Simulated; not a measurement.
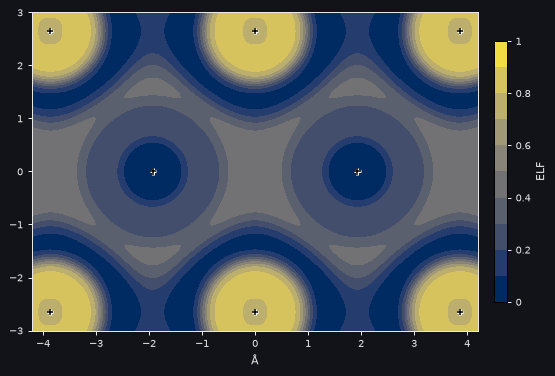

The ELF on a plane through atoms (crosses mark nuclei in the plane).

These are results of DFT PBE, scalar-relativistic, plane waves, PAW, not measurements.

Candidates:
A. P, a = 3.45 Å, b = 3.45 Å, c = 3.71 Å, α = 62.28°, β = 62.28°, γ = 60.00°. Space group P-1; a structure from a database of computed crystals, not necessarily the ambient phase; changed on purpose from its base cell (one atom moved); not relaxed (largest force 0.6 eV/Å); computed pressure about 2 GPa in this cell.
B. CaIn, a = 3.86 Å, b = 3.86 Å, c = 3.63 Å, α = 90.00°, β = 90.00°, γ = 90.00°. Space group P4/mmm; a structure from a database of computed crystals, not necessarily the ambient phase; changed on purpose from its base cell (strain along c alone, the other axes held, atoms relaxed: -6.0 %); computed pressure about 2 GPa in this cell; computed without spin polarisation.
C. NbRu, a = 3.17 Å, b = 3.17 Å, c = 3.17 Å, α = 90.00°, β = 90.00°, γ = 90.00°. Space group Pm-3m; computed without spin polarisation.

Question: Which system is this?

Answer: Candidate B: CaIn on the (011) plane of the conventional cell, which holds Ca and In. Ca–In (3.28 Å): the ELF is about 0.30 at the midpoint and 0.05 at its lowest between the atoms; no localised pair shows between them.

Wall times with 2 atoms in the input: PBE single point (2 runs), 15 to 19 s each on one thread (processor not recorded); PBE cell relaxation, 22 s on one thread of Arm Neoverse V1. The times give a sense of scale, and aren't a controlled comparison. Some hosts were shared, and the program was a development build.
